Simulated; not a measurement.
System: AlAgO2.

```
Ag Al O
1.0
     2.86026    0.00000    0.00000
    -1.43013    2.47706    0.00000
     0.00000    0.00000   11.23835
Ag Al O
2 2 4
Cartesian
  0.0000 1.6514 2.8096
  1.4301 0.8257 8.4288
  0.0000 0.0000 0.0000
  0.0000 0.0000 5.6192
  0.0000 1.6514 0.8597
  1.4301 0.8257 6.4789
  0.0000 1.6514 4.7594
  1.4301 0.8257 10.3786
```

Space group P6₃/mmc; computed pressure about 35 GPa in this cell.

Level of theory: DFT, PAW plane waves, PBE.

Predict the electron localisation function between the atoms.

Answer. Al–O (1.86 Å): the ELF peaks at about 0.90 in the valence shell of O, 0.7 Å from its nucleus, and is about 0.80 at the midpoint.
Ag–O (1.95 Å): the ELF peaks at about 0.80 in the valence shell of O, 0.6 Å from its nucleus, and drops to about 0.15 between the two atoms; no localised pair shows between them.

What Bader charges does the calculation give?

Answer. Electrons move from Al towards O. Bader charges: Ag +0.47, Al +2.55 and O −1.51 e.

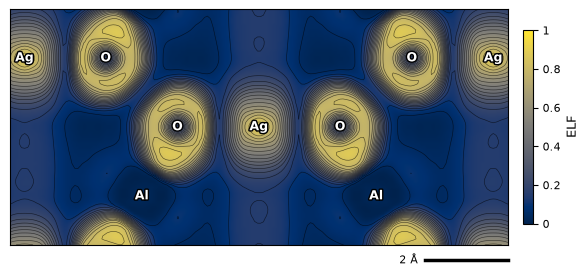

Computed electron localisation function on the (110) plane of the conventional cell. 

In a PAW calculation such maps are meaningful between the atoms, not at the nuclei.

The run behind this (8 atoms in its input) took 72 s of wall time on one thread (processor not recorded). The program was a development build.
